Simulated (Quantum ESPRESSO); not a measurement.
# Energy of MnO2 along an even scaling of the cell

System: MnO2 (3 atoms in the cell).
Method: Kohn-Sham DFT of a periodic cell, PBEsol, GBRV 1.5 PBEsol, spin-polarised (Quantum ESPRESSO 7.5).

The 7 runs differ only in the geometry, by an even scaling of the cell at fixed fractional positions. The structure derives from a Materials Project entry.

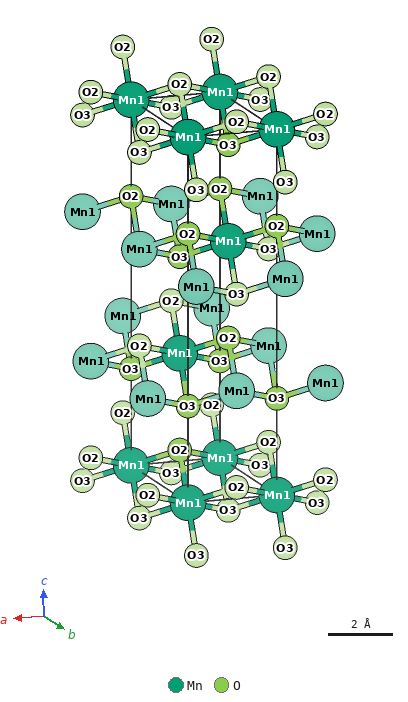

Figure 1. The structure of run 4 (ball-and-stick view of the cell 3 times as large as that of the calculation, set on its symmetry axes, seen at an oblique angle; neighbours outside the cell are drawn fainter; atoms are numbered from 1 in the order of the input).

### The input of run 4
```
&CONTROL
  calculation = 'scf'
  prefix = 'pwscf'
  outdir = './tmp'
  pseudo_dir = './pseudo'
  tprnfor = .true.
  tstress = .true.
  disk_io = 'low'
/
&SYSTEM
  ibrav = 0
  celldm(1) = 8
  nat = 3
  ntyp = 2
  ecutwfc = 45
  ecutrho = 360
  nbnd = 24
  occupations = 'smearing'
  smearing = 'fd'
  degauss = 0.00367493
  nspin = 2
  starting_magnetization(1) = 0.2667
  starting_magnetization(2) = 0
/
&ELECTRONS
  conv_thr = 6d-10
  electron_maxstep = 120
  mixing_beta = 0.3
/
ATOMIC_SPECIES
Mn    54.9380 mn_pbesol_v1.5.uspp.F.UPF
O     15.9990 o_pbesol_v1.2.uspp.F.UPF
CELL_PARAMETERS alat
  0.3374188291675   0.1948088518383   1.0827968949612
 -0.3374188291675   0.1948088518383   1.0827968949612
  0.0000000000000  -0.3896177037002   1.0827968949612
ATOMIC_POSITIONS crystal
Mn     0.0000000000    0.0000000000    0.0000000000
O      0.7356355100    0.7356355100    0.7356355100
O      0.2643644900    0.2643644900    0.2643644900
K_POINTS automatic
11 11 11 0 0 0
```

### File pp_density.in of run 4
```
&INPUTPP
  prefix = 'pwscf'
  outdir = './tmp'
  filplot = 'density.dat'
  plot_num = 0
/
&PLOT
  nfile = 1
  filepp(1) = 'density.dat'
  iflag = 3
  output_format = 6
  fileout = 'density.cube'
/
```

### File pp_potential.in of run 4
```
&INPUTPP
  prefix = 'pwscf'
  outdir = './tmp'
  filplot = 'potential.dat'
  plot_num = 11
/
&PLOT
  nfile = 1
  filepp(1) = 'potential.dat'
  iflag = 3
  output_format = 6
  fileout = 'potential.cube'
/
```

### File pp_spin.in of run 4
```
&INPUTPP
  prefix = 'pwscf'
  outdir = './tmp'
  filplot = 'spin.dat'
  plot_num = 6
/
&PLOT
  nfile = 1
  filepp(1) = 'spin.dat'
  iflag = 3
  output_format = 6
  fileout = 'spin.cube'
/
```

Command:
```bash
OMP_NUM_THREADS=1 mpirun -n 2 pw.x -nk 2 -in pw.in > pw.out
OMP_NUM_THREADS=1 mpirun -n 1 pp.x -in pp_density.in > pp_density.out
OMP_NUM_THREADS=1 mpirun -n 1 pp.x -in pp_potential.in > pp_potential.out
OMP_NUM_THREADS=1 mpirun -n 1 pp.x -in pp_spin.in > pp_spin.out
```

Lattice vectors (Å) and fractional positions of run 4:
```
   1.428435    0.824707    4.583932
  -1.428435    0.824707    4.583932
   0.000000   -1.649414    4.583932
Mn  0.000000  0.000000  0.000000
O   0.735636  0.735636  0.735636
O   0.264364  0.264364  0.264364
```

Run 3 has the same physical settings and fractional positions; its lattice vectors (Å) are:
```
   1.418848    0.819172    4.553166
  -1.418848    0.819172    4.553166
   0.000000   -1.638344    4.553166
```

### Results, with one run withheld

| run | volume per atom (Å³) | free energy per atom, from the lowest run given (meV) | pressure (GPa) | gap on the mesh (eV) |
| --- | --- | --- | --- | --- |
| 1 | 10.152 | 22.01 | 12.70 | 0.54 |
| 2 | 10.368 | 8.17 | 7.43 | 0.62 |
| 3 | 10.584 | ? | ? | ? |
| 4 | 10.800 | 0.00 | −1.46 | 0.77 |
| 5 | 11.016 | 4.34 | −5.22 | 0.85 |
| 6 | 11.232 | 13.41 | −8.56 | 0.92 |
| 7 | 11.448 | 26.75 | −11.55 | 0.98 |

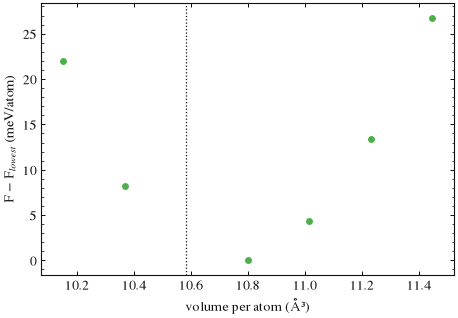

Figure 2. Free energy per atom of the runs given; the dotted line marks run 3.

What should run 3 give?

A cubic polynomial in V^(−2/3) (the Birch–Murnaghan form), fitted to the 6 runs given, misses them by at most 0.02 meV per atom. With x = V^(−2/3) − 0.20442 Å⁻², it reads F = 0.19778 − 813.8 x + 3.632e+05 x² + 6.7742e+05 x³ (meV per atom). At run 3 it gives 1.08 meV per atom, and the run itself gives 1.10. The slope of the fit gives a pressure −dF/dV of 2.93 GPa there, and the run prints 2.71 GPa. The two needn't agree exactly: the fit is approximate, and the printed stress carries an error of its own. The fit has its minimum at 10.732 Å³ per atom, where V d²F/dV² gives 205 GPa. Cell shape and fractional positions are held, so this is the stiffness under even scaling; the relaxed bulk modulus wasn't computed and can be far lower in a crystal of layers, chains or molecules like this one. The gap on the mesh goes, without turning, from 0.54 eV in run 1 to 0.98 eV in run 7; run 3 has 0.70 eV. These are gaps of this functional on this mesh, which can miss the band edges; they aren't the measured gap.

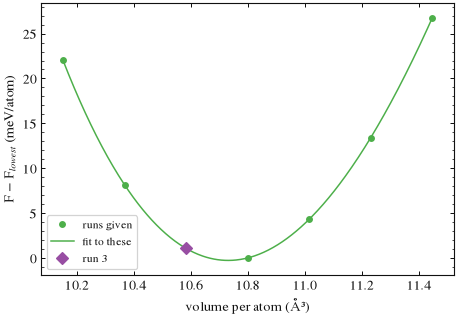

Figure 3. The fit and the withheld run.

### Some lines of the output (run 3)
```
[...]
     total energy              =    -275.60898942 Ry
     total energy              =    -275.60898255 Ry
     total energy              =    -275.60923545 Ry
     total energy              =    -275.60924291 Ry
     total energy              =    -275.60923996 Ry
     total energy              =    -275.60924379 Ry
     total energy              =    -275.60924405 Ry
     total energy              =    -275.60924417 Ry
     total energy              =    -275.60924422 Ry
     the Fermi energy is     8.6053 ev
!    total energy              =    -275.60924426 Ry
     The total energy is F=E-TS. E is the sum of the following terms:
     Computing stress (Cartesian axis) and pressure
          total   stress  (Ry/bohr**3)                   (kbar)     P=       27.15
```

Notes: Semilocal DFT without U tends to delocalise the d electrons of such compounds and to underestimate the gap.

Time and hardware: 7 timed runs behind this (PBEsol single point; inputs of 3 atoms) took 2.1 to 3.3 min of wall time each (median 2.4 min), on 2 MPI ranks of Arm Neoverse V2. The hosts were shared with other jobs, which can slow a run.
